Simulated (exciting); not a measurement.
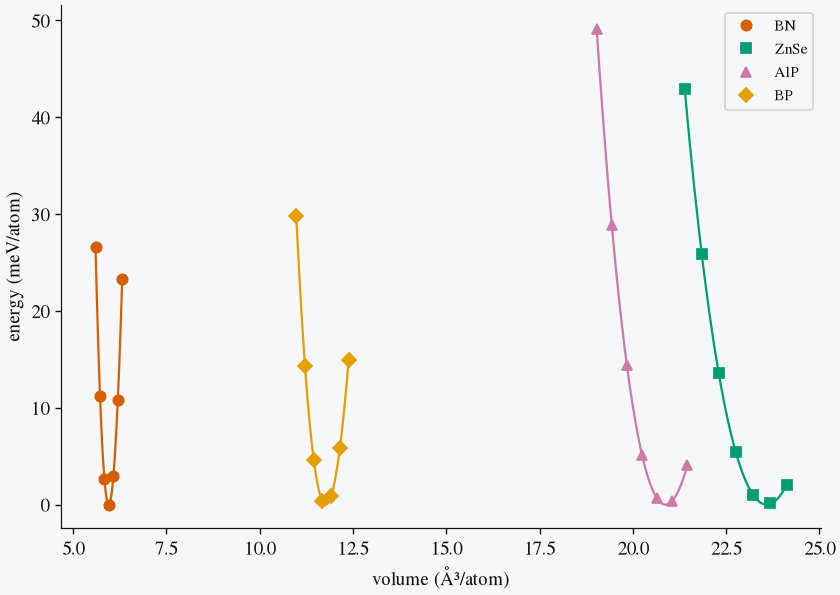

Energy against volume, with one curve for each compound, for AlP, BN, BP and ZnSe (all in space group F-43m (No. 216)).

Settings that differ: BN: k mesh 13×13×13, occupations Fermi–Dirac, smearing width 0.05 eV; ZnSe: k mesh 8×8×8, occupations Fermi–Dirac, smearing width 0.05 eV; AlP: k mesh 8×8×8, occupations Fermi–Dirac, smearing width 0.05 eV; BP: k mesh 6×6×6, occupations Methfessel–Paxton, smearing width 0.0272 eV.

The fitted equilibrium volumes, smallest first, are BN 5.954, BP 11.770, AlP 20.875, ZnSe 23.587 Å³/atom. The fitted bulk moduli, smallest first, are ZnSe 55.8, AlP 82.5, BP 162.0, BN 371.3 GPa.

Method: all-electron LAPW DFT, no spin polarisation; energies at scaled volumes of the given cell, shape and fractions fixed, counted from the fit's minimum, third-order Birch-Murnaghan fit (exciting sodium). Level: PBE.

- potentials: all electron LAPW+lo, shipped species files

Timing: 28 of the runs behind this (PBE equation of state; inputs of 2 atoms) took 36 s to 3.6 min of wall time each (median 1.7 min), on one thread of Arm Neoverse V1 or Arm Neoverse V2. Launch command: `OMP_NUM_THREADS=1 exciting_smp`. The hosts were shared with other jobs.
